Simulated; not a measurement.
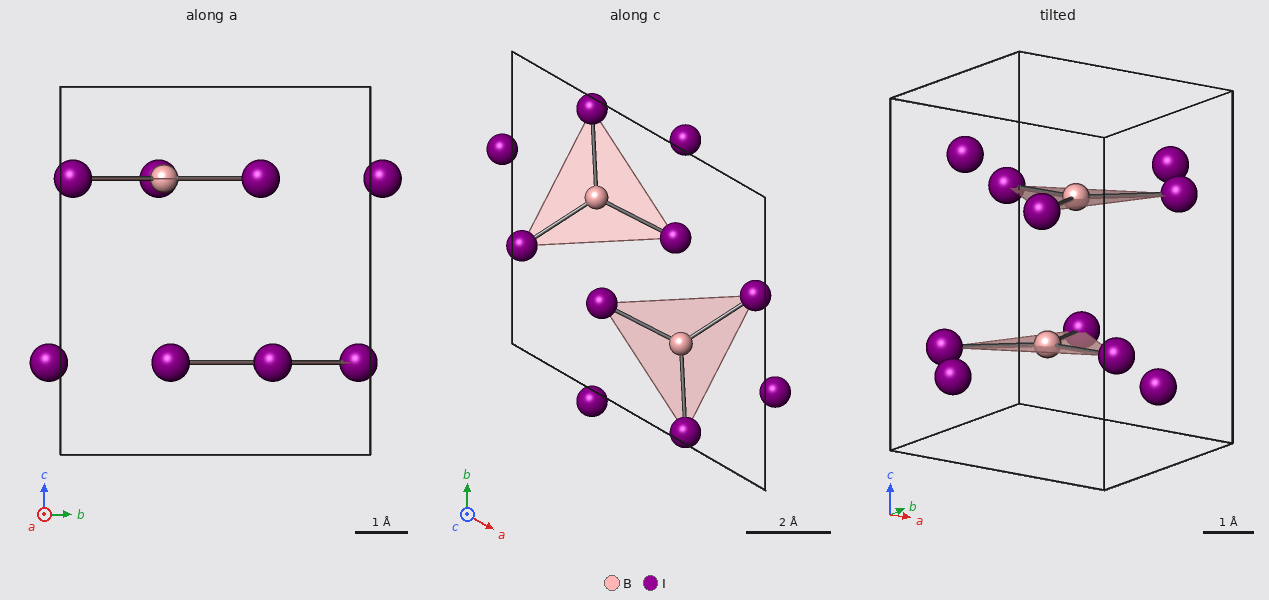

Drawn in the polyhedral manner and seen along the a axis, along the c axis and slightly off an axis. One conventional unit cell is framed, with atoms on its boundary repeated. Some atoms of the next cells are drawn as well.

- Its composition is BI$_{3}$.
- The atoms follow space group P6_3/m (No. 176); the Bravais lattice is primitive hexagonal.
- With Z = 2, the cell contains 2 B, 6 I.
- The polyhedra are BI3 triangles; they share no atoms with one another.
- Around each B lie three I in a trigonal planar arrangement at about 2.1 Å. Each I atom has one B at about 2.1 Å around it.
- The bonds build separate BI3 groups.

The initial geometry was a structure listed in the Materials Project. Earlier steps of the study may have refined or changed the cell and positions. It was run through an electronic-structure code as a DFT input.

Run time: the r2SCAN+rVV10 single point behind this (8 atoms in its input) needed 20 s (wall time) on 4 threads of Arm Neoverse V2, with a peak memory of 1.8 GiB. The host was shared with other jobs. The program was a development build.
